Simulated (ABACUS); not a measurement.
# Ta: geometry relaxation (part 3 of 3)

The same run, continued: Ta (1 atom in the cell); Kohn-Sham DFT of a periodic cell, RPBE, PseudoDojo NC SR 0.5 PBE standard, no spin polarisation (ABACUS 3.10.1); cutoff 789.13 eV, 9×9×9 k-mesh, fermi-dirac of 0.05 eV. The structure derives from an entry of the Crystallography Open Database.

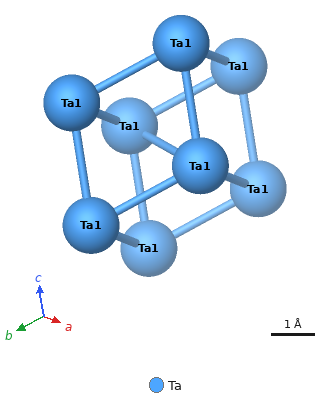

**Figure 1.** The geometry at step 3 of the log (ball-and-stick view of the cell of the calculation, seen at an oblique angle; atoms are numbered from 1 in the order of the input).

### Output, continued
```
----------------------------------------------------------
     Energy           Rydberg                 eV
----------------------------------------------------------
 E_KohnSham     -130.2567157442      -1772.2335368870
 E_Harris       -130.3719842896      -1773.8018459046
 E_Fermi        1.3097306404         17.8197995541
----------------------------------------------------------

[... 2 further cycles ...]
 PW ALGORITHM --------------- ION=   4  ELEC=   4--------------------------------

 Density error is 0.000000004484
                          Error Threshold = 0.000000003950
----------------------------------------------------------
     Energy           Rydberg                 eV
----------------------------------------------------------
 E_KohnSham     -130.2567885673      -1772.2345276963
 E_KS(sigma->0) -130.2561220467      -1772.2254592189
 E_Harris       -130.2570363758      -1772.2378993044
 E_band         -8.5579309338        -116.4366237896
 E_one_elec     -18.4359149913       -250.8334917259
 E_Hartree      15.1036276883        205.4953970315
 E_xc           -29.6306885471       -403.1461999037
 E_Ewald        -97.2924796760       -1323.7320961434
 E_entropy(-TS) -0.0013330411        -0.0181369549
 E_descf        0.0000000000         0.0000000000
 E_exx          0.0000000000         0.0000000000
 E_Fermi        1.3073201707         17.7870034321
----------------------------------------------------------

 charge density convergence is achieved
 final etot is -1772.23452769634 eV
 EFERMI = 17.78700343213 eV

 STATE ENERGY(eV) AND OCCUPATIONS    NSPIN == 1
[... levels at 9 further k points ...]

------------------------------------------------------------------------------------------
 TOTAL-FORCE (eV/Angstrom)
------------------------------------------------------------------------------------------
                       Ta1         0.0000000000         0.0000000000         0.0000000000
------------------------------------------------------------------------------------------

----------------------------------------------------------------
 TOTAL-STRESS (KBAR)
----------------------------------------------------------------
        -1.7846079958         0.0000000000         0.0000000000
         0.0000000000        -1.7846079958        -0.0000000000
        -0.0000000000        -0.0000000000        -1.7846079958
----------------------------------------------------------------
 TOTAL-PRESSURE: -1.784608 KBAR

 Largest gradient in force is 0.000000 eV/A.
 Threshold is 0.005000 eV/A.

 Largest gradient in stress is 1.784608 kbar.
 Threshold is 0.500000 kbar.

 Relaxation is not converged yet!
CARTESIAN COORDINATES ( UNIT =       5.404807309500 Bohr ).
    atom                   x                   y                   z     mag                  vx                  vy                  vz
tauc_Ta1            0.0000000000        0.0000000000        0.0000000000  0.0000        0.0000000000        0.0000000000        0.0000000000

                          Volume (Bohr^3) = 125.963631
                             Volume (A^3) = 18.665862

 Lattice vectors: (Cartesian coordinate: in unit of a_0)
            -0.584272           +0.584272           +0.584272
            +0.584272           -0.584272           +0.584272
            +0.584272           +0.584272           -0.584272
 Reciprocal vectors: (Cartesian coordinate: in unit of 2 pi/a_0)
            +0.000000           +0.855766           +0.855766
            +0.855766           +0.000000           +0.855766
            +0.855766           +0.855766           +0.000000

 -------------------------------------------
 STEP OF RELAXATION : 5
 -------------------------------------------

[... set-up of the moved cell ...]

 PW ALGORITHM --------------- ION=   5  ELEC=   1--------------------------------
 Notice: Threshold on eigenvalues was too large.
 hsover_error=0.130000 > DRHO=0.000001
 Origin diag ethr = 0.010000
 New diag ethr = 0.000000

 Density error is 0.000000789247
                          Error Threshold = 0.000000007051
----------------------------------------------------------
     Energy           Rydberg                 eV
----------------------------------------------------------
 E_KohnSham     -130.2567863932      -1772.2344981163
 E_Harris       -130.2520716348      -1772.1703505368
 E_Fermi        1.3113555153         17.8419071118
----------------------------------------------------------

 PW ALGORITHM --------------- ION=   5  ELEC=   2--------------------------------

 Density error is 0.000000009656
                          Error Threshold = 0.000000006071
----------------------------------------------------------
     Energy           Rydberg                 eV
----------------------------------------------------------
 E_KohnSham     -130.2567865235      -1772.2344998888
 E_KS(sigma->0) -130.2561152542      -1772.2253668013
 E_Harris       -130.2569792065      -1772.2371214758
 E_band         -8.5021346315        -115.6774761517
 E_one_elec     -18.3137185319       -249.1709236023
 E_Hartree      15.0726764657        205.0742840442
 E_xc           -29.6339993951       -403.1912463017
 E_Ewald        -97.3804025236       -1324.9283478541
 E_entropy(-TS) -0.0013425386        -0.0182661749
 E_descf        0.0000000000         0.0000000000
 E_exx          0.0000000000         0.0000000000
 E_Fermi        1.3114545123         17.8432540344
----------------------------------------------------------

 charge density convergence is achieved
 final etot is -1772.23449988878 eV
 EFERMI = 17.84325403442 eV

 STATE ENERGY(eV) AND OCCUPATIONS    NSPIN == 1
[... levels at 9 further k points ...]

------------------------------------------------------------------------------------------
 TOTAL-FORCE (eV/Angstrom)
------------------------------------------------------------------------------------------
                       Ta1         0.0000000000         0.0000000000         0.0000000000
------------------------------------------------------------------------------------------

----------------------------------------------------------------
 TOTAL-STRESS (KBAR)
----------------------------------------------------------------
         3.0135734046         0.0000000000         0.0000000000
         0.0000000000         3.0135734046        -0.0000000000
        -0.0000000000        -0.0000000000         3.0135734046
----------------------------------------------------------------
 TOTAL-PRESSURE: 3.013573 KBAR

 Largest gradient in force is 0.000000 eV/A.
 Threshold is 0.005000 eV/A.

 Largest gradient in stress is 3.013573 kbar.
 Threshold is 0.500000 kbar.

 Relaxation is not converged yet!
CARTESIAN COORDINATES ( UNIT =       5.404807309500 Bohr ).
    atom                   x                   y                   z     mag                  vx                  vy                  vz
tauc_Ta1            0.0000000000        0.0000000000        0.0000000000  0.0000        0.0000000000        0.0000000000        0.0000000000

                          Volume (Bohr^3) = 126.202239
                             Volume (A^3) = 18.701220

 Lattice vectors: (Cartesian coordinate: in unit of a_0)
            -0.584640           +0.584640           +0.584640
            +0.584640           -0.584640           +0.584640
            +0.584640           +0.584640           -0.584640
 Reciprocal vectors: (Cartesian coordinate: in unit of 2 pi/a_0)
            +0.000000           +0.855227           +0.855227
            +0.855227           +0.000000           +0.855227
            +0.855227           +0.855227           +0.000000

 -------------------------------------------
 STEP OF RELAXATION : 6
 -------------------------------------------

[... set-up of the moved cell ...]

 PW ALGORITHM --------------- ION=   6  ELEC=   1--------------------------------
 Notice: Threshold on eigenvalues was too large.
 hsover_error=0.130000 > DRHO=0.000002
 Origin diag ethr = 0.010000
 New diag ethr = 0.000000

 Density error is 0.000002079624
                          Error Threshold = 0.000000016875
----------------------------------------------------------
     Energy           Rydberg                 eV
----------------------------------------------------------
 E_KohnSham     -130.2567887883      -1772.2345307037
 E_Harris       -130.2643524572      -1772.3374396983
 E_Fermi        1.3087193054         17.8060396364
----------------------------------------------------------

 PW ALGORITHM --------------- ION=   6  ELEC=   2--------------------------------

 Density error is 0.000000028166
                          Error Threshold = 0.000000015997
----------------------------------------------------------
     Energy           Rydberg                 eV
----------------------------------------------------------
 E_KohnSham     -130.2567891168      -1772.2345351733
 E_Harris       -130.2565087493      -1772.2307205773
 E_Fermi        1.3085606693         17.8038812810
----------------------------------------------------------

 PW ALGORITHM --------------- ION=   6  ELEC=   3--------------------------------

 Density error is 0.000000002976
                          Error Threshold = 0.000000000217
----------------------------------------------------------
     Energy           Rydberg                 eV
----------------------------------------------------------
 E_KohnSham     -130.2567891208      -1772.2345352266
 E_KS(sigma->0) -130.2561211405      -1772.2254468893
 E_Harris       -130.2569080924      -1772.2361539183
 E_band         -8.5412921821        -116.2102419591
 E_one_elec     -18.3991478194       -250.3332486885
 E_Hartree      15.0944127262        205.3700210400
 E_xc           -29.6317260079       -403.1603152817
 E_Ewald        -97.3189920592       -1324.0928156217
 E_entropy(-TS) -0.0013359605        -0.0181766747
 E_descf        0.0000000000         0.0000000000
 E_exx          0.0000000000         0.0000000000
 E_Fermi        1.3085660773         17.8039548608
----------------------------------------------------------

 charge density convergence is achieved
 final etot is -1772.23453522665 eV
 EFERMI = 17.80395486079 eV

 STATE ENERGY(eV) AND OCCUPATIONS    NSPIN == 1
 1/9 kpoint (Cartesian) = 0.00000 0.00000 0.00000 (935 pws)
       1     -49.595695       0.002743
       2     -15.529460       0.002743
       3     -15.529460       0.002743
       4     -15.529460       0.002743
       5       9.989954       0.002743
       6      18.508450       0.000000
       7      18.508450       0.000000
       8      18.508450       0.000000
       9      21.660702       0.000000
      10      21.660702       0.000000
      11      32.186321       0.000000

 2/9 kpoint (Cartesian) = 0.09503 -0.09503 0.00000 (931 pws)
       1     -49.584468       0.032922
       2     -15.657948       0.032922
       3     -15.569732       0.032922
       4     -15.530017       0.032922
       5      10.502477       0.032922
       6      18.185683       0.000016
       7      18.380102       0.000000
       8      19.017393       0.000000
       9      21.221675       0.000000
      10      21.667692       0.000000
      11      32.600546       0.000000

 3/9 kpoint (Cartesian) = 0.19005 -0.19005 0.00000 (921 pws)
       1     -49.555952       0.032922
       2     -15.972700       0.032922
       3     -15.670310       0.032922
       4     -15.531464       0.032922
       5      11.822135       0.032922
       6      17.471779       0.032879
       7      17.831179       0.012087
       8      20.479457       0.000000
       9      21.017364       0.000000
      10      21.775678       0.000000
      11      32.666946       0.000000

 4/9 kpoint (Cartesian) = 0.28508 -0.28508 0.00000 (905 pws)
       1     -49.523365       0.032922
       2     -16.313998       0.032922
       3     -15.782306       0.032922
       4     -15.533189       0.032922
       5      13.137434       0.032922
       6      16.786279       0.032922
       7      17.713117       0.028319
       8      21.410525       0.000000
       9      22.083950       0.000000
      10      22.656971       0.000000
      11      30.952505       0.000000

 5/9 kpoint (Cartesian) = 0.38010 -0.38010 0.00000 (902 pws)
       1     -49.502007       0.032922
       2     -16.528223       0.032922
       3     -15.854106       0.032922
       4     -15.534365       0.032922
       5      13.540615       0.032922
       6      16.390281       0.032922
       7      18.815109       0.000000
       8      21.569048       0.000000
       9      22.443192       0.000000
      10      24.798716       0.000000
      11      29.265435       0.000000

 6/9 kpoint (Cartesian) = 0.19005 -0.09503 -0.09503 (918 pws)
       1     -49.564592       0.065844
       2     -15.874404       0.065844
       3     -15.615798       0.065844
       4     -15.560432       0.065844
       5      11.437019       0.065844
       6      17.782704       0.039815
       7      17.854356       0.017604
       8      20.085877       0.000000
       9      20.760730       0.000000
      10      21.902118       0.000000
      11      33.309902       0.000000

[... levels at 3 further k points ...]

------------------------------------------------------------------------------------------
 TOTAL-FORCE (eV/Angstrom)
------------------------------------------------------------------------------------------
                       Ta1         0.0000000000         0.0000000000         0.0000000000
------------------------------------------------------------------------------------------

----------------------------------------------------------------
 TOTAL-STRESS (KBAR)
----------------------------------------------------------------
        -0.0404655977         0.0000000000         0.0000000000
         0.0000000000        -0.0404655977        -0.0000000000
        -0.0000000000        -0.0000000000        -0.0404655977
----------------------------------------------------------------
 TOTAL-PRESSURE: -0.040466 KBAR

 Largest gradient in force is 0.000000 eV/A.
 Threshold is 0.005000 eV/A.

 Largest gradient in stress is 0.040466 kbar.
 Threshold is 0.500000 kbar.

 Relaxation is converged!

 --------------------------------------------
 !FINAL_ETOT_IS -1772.2345352266484042 eV
 --------------------------------------------
```

### Trajectory as extended XYZ (Å, eV, eV/Å), 6 frames, from step=0 to step=5
```
1
Lattice="-1.6513 1.6513 1.6513 1.6513 -1.6513 1.6513 1.6513 1.6513 -1.6513" Properties=species:S:1:pos:R:3:forces:R:3 step=0 energy=-1772.21994 pressure_GPa=6.94
Ta    0.0000    0.0000    0.0000    0.0000   0.0000   0.0000
1
Lattice="-1.7157 1.7157 1.7157 1.7157 -1.7157 1.7157 1.7157 1.7157 -1.7157" Properties=species:S:1:pos:R:3:forces:R:3 step=1 energy=-1772.17405 pressure_GPa=-12.31
Ta    0.0000    0.0000    0.0000    0.0000   0.0000   0.0000
1
Lattice="-1.6726 1.6726 1.6726 1.6726 -1.6726 1.6726 1.6726 1.6726 -1.6726" Properties=species:S:1:pos:R:3:forces:R:3 step=2 energy=-1772.23453 pressure_GPa=-0.18
Ta    0.0000    0.0000    0.0000    0.0000   0.0000   0.0000
1
Lattice="-1.6726 1.6726 1.6726 1.6726 -1.6726 1.6726 1.6726 1.6726 -1.6726" Properties=species:S:1:pos:R:3:forces:R:3 step=3 energy=-1772.23453 pressure_GPa=-0.18
Ta    0.0000    0.0000    0.0000    0.0000   0.0000   0.0000
1
Lattice="-1.6711 1.6711 1.6711 1.6711 -1.6711 1.6711 1.6711 1.6711 -1.6711" Properties=species:S:1:pos:R:3:forces:R:3 step=4 energy=-1772.23450 pressure_GPa=0.30
Ta    0.0000    0.0000    0.0000    0.0000   0.0000   0.0000
1
Lattice="-1.6721 1.6721 1.6721 1.6721 -1.6721 1.6721 1.6721 1.6721 -1.6721" Properties=species:S:1:pos:R:3:forces:R:3 step=5 energy=-1772.23454 pressure_GPa=-0.00
Ta    0.0000    0.0000    0.0000    0.0000   0.0000   0.0000
```

The run was set up as follows.

### The input
```
INPUT_PARAMETERS
suffix              Ta
calculation         cell-relax
basis_type          pw
pseudo_dir          ./
symmetry            1
dft_functional      GGA_X_RPBE+GGA_C_PBE
ecutwfc             58
pseudo_rcut         10
nspin               1
nbands              11
ks_solver           dav
smearing_method     fd
smearing_sigma      0.00367493
scf_thr             1e-08
scf_nmax            100
mixing_type         broyden
mixing_beta         0.7
cal_force           1
cal_stress          1
relax_nmax          60
force_thr_ev        0.005
relax_method        cg
out_stru            1
stress_thr          0.5
kpar                4
```

### File STRU
```
ATOMIC_SPECIES
Ta 180.9479 Ta.upf

LATTICE_CONSTANT
5.4048073095

LATTICE_VECTORS
-0.5773502692 0.5773502692 0.5773502692
0.5773502692 -0.5773502692 0.5773502692
0.5773502692 0.5773502692 -0.5773502692

ATOMIC_POSITIONS
Cartesian

Ta
0.0
1
0.0000000000 0.0000000000 0.0000000000 1 1 1
```

### File KPT
```
K_POINTS
0
Gamma
9 9 9 0 0 0
```

Launch command:
```bash
OMP_NUM_THREADS=1 mpirun -np 4 abacus > log
```

### Results in brief

| quantity | value |
| --- | --- |
| outcome | converged |
| space group (tolerance 0.01 Å) | Im-3m (229) |
| electrons treated | 13 |
| free energy | −1772.2345 eV |
| Fermi energy | 17.804 eV |
| gap on the k-point mesh | none (metallic) |
| pressure | 0.00 GPa |
| final volume | 18.70 Å³ |
| largest force (length of the vector) at the end | under 0.001 eV/Å |
| final cell | a = 2.896 Å, b = 2.896 Å, c = 2.896 Å, α = 109.47°, β = 109.47°, γ = 109.47° |
| hardware | 4 threads of Intel Xeon (Sapphire Rapids), 16 GiB of memory available, shared host |

### Notes

Spin–orbit coupling is left out, which matters for Ta.
